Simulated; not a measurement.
# Zr₇RuO₁₆ (cell with a defect): what the fields show

```xyz
24
Lattice="0.0000 -7.2420 0.0000 7.2420 0.0000 0.0000 -3.6210 3.6210 5.2824" Properties=species:S:1:pos:R:3 pbc="T T T"
Ru    0.0019    0.0028    0.1748
Zr    3.6220    0.0040    5.2731
Zr    0.0012   -3.6201    5.2185
Zr    3.6226   -3.6198    0.0599
Zr    1.8158   -1.8149    2.6596
Zr    1.8163    1.8172    2.6599
Zr   -1.8136   -1.8153    2.6603
Zr   -1.8133    1.8170    2.6595
O     3.6223   -1.6839    1.6061
O     3.6221   -5.5553    1.6060
O     0.0008   -1.8401    1.5706
O     0.0014   -5.4022    1.5696
O    -0.0006   -1.6948    4.2350
O    -0.0002    1.6970    4.2346
O     3.6204   -1.9949    4.2684
O     3.6197    1.9976    4.2682
O     2.0206    0.0009    3.6917
O     1.5542   -3.6198    3.6513
O    -2.0215    0.0011    3.6901
O    -1.5568   -3.6201    3.6543
O     1.8553   -3.6196    1.0719
O     1.7222   -0.0001    1.0661
O     5.3892   -3.6201    1.0737
O     5.5227    0.0011    1.0643
```

The program warned that a starting moment wasn't kept; spin-polarised, but the moments vanished.

Method: DFT PBE, scalar-relativistic, plane waves, PAW.

In a PAW calculation such maps are meaningful between the atoms, not at the nuclei.

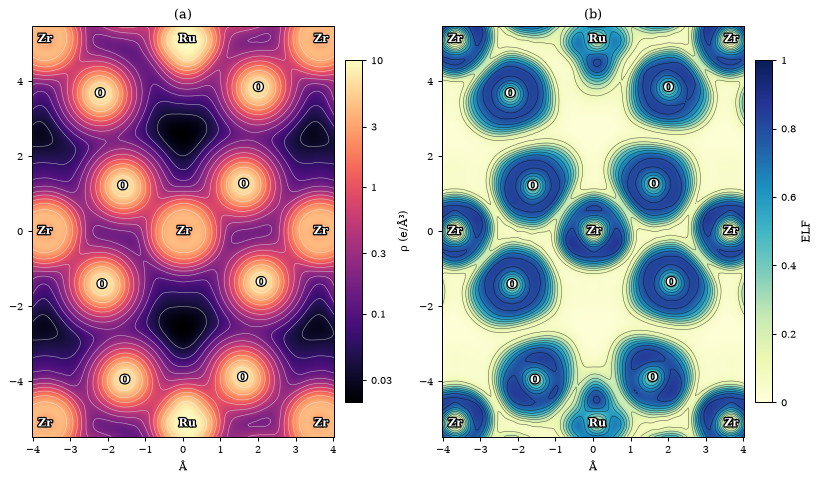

Figure 1. (a) valence charge density (pseudo); (b) ELF on the (110) plane of the calculation cell.

> What do the fields say about this system?

The plane passes through Ru, Zr and O nuclei.
Ru–O (1.94 Å): the density is about 0.99 e/Å³ at the midpoint; the ELF peaks at about 0.80 in the valence shell of O, 0.6 Å from its nucleus, and is about 0.25 at the midpoint; no localised pair shows between them.
Zr–O (2.03 Å): ρ is about 0.82 e/Å³ halfway; the ELF peaks at about 0.85 in the valence shell of O, 0.6 Å from its nucleus, and drops to about 0.25 between the two atoms; no shared electron pair shows on this line.
Ru–O (2.01 Å): ρ at the midpoint is about 0.8 e/Å³; the ELF peaks at about 0.80 in the valence shell of O, 0.6 Å from its nucleus, and is about 0.20 at the midpoint; no shared electron pair shows on this line.
Zr–O (2.10 Å): ρ at the midpoint is about 0.68 e/Å³; the ELF peaks at about 0.85 in the valence shell of O, 0.6 Å from its nucleus, and drops to about 0.20 between the two atoms; no shared electron pair shows on this line.

Between the atoms the lowest density in this plane is 0.02 e/Å³.
The features right at Ru and Zr lie inside the PAW spheres, where the map follows smoothed inner orbitals and isn't to be read closely.

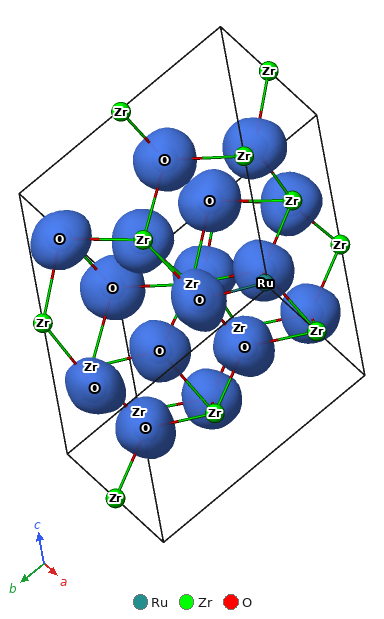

Figure 2. Isosurface of the electron localisation function at 0.7 (blue), seen at an oblique angle. Core shells and regions of very low density are left out. Sticks mark near contacts.

> Where are the electrons localised?

The surface consists of 16 regions wrapped around O (the valence shell of each), counted in one cell of 24 atoms. Regions shared between cells count once.

> Does the calculation make it a metal, or give it a gap?

It is gapped, with a Kohn–Sham gap of 0.79 eV at the computed k-points, an upper bound to the gap of this method.

Time and hardware: the PBE relaxation behind this (24 atoms in its input) took 31 s (wall time) on 4 threads of Arm Neoverse V2, with a peak memory of 1.3 GiB. Launch command: `dft run input.yaml --threads 4 --pin off --max-ram 10240MiB --backend cpu --events-out ev --progress --plain --runs-dir out`. The host was shared with other jobs. The program was a development build.
